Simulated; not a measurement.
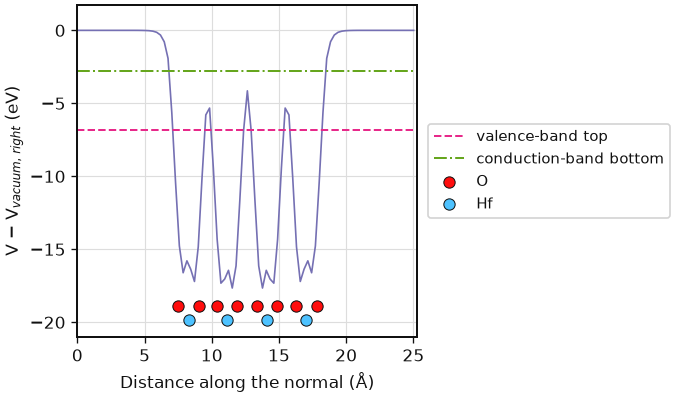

Plane-averaged electrostatic potential energy of an electron across the slab; circles at the bottom mark the heights of the atoms (positions after relaxation). System: a (111) slab cut from HfO₂ (Fm-3m), ended by O planes, 12 atoms in the cell. DFT PBE, scalar-relativistic, plane waves, PAW, no spin polarisation, 9×9×1 k mesh, 420 eV cutoff, Gaussian smearing of 0.05 eV.

From the vacuum level at the right face the ionisation potential is 6.83 eV and the electron affinity 2.78 eV; the left face gives the same. The slab's gap, their difference before rounding, is 4.05 eV. The two vacuum levels agree, so the slab has no net dipole along its normal. The outermost atoms are 10.3 Å apart, which leaves 15.0 Å of vacuum in a cell 25.3 Å high.

Spin-orbit coupling is left out, which matters for Hf.

Run time: the PBE relaxation behind this (12 atoms in its input) needed 4.1 min of wall time on one thread of Arm Neoverse V1, with a peak memory of 0.61 GiB. The host was shared with other jobs. The program was a development build.
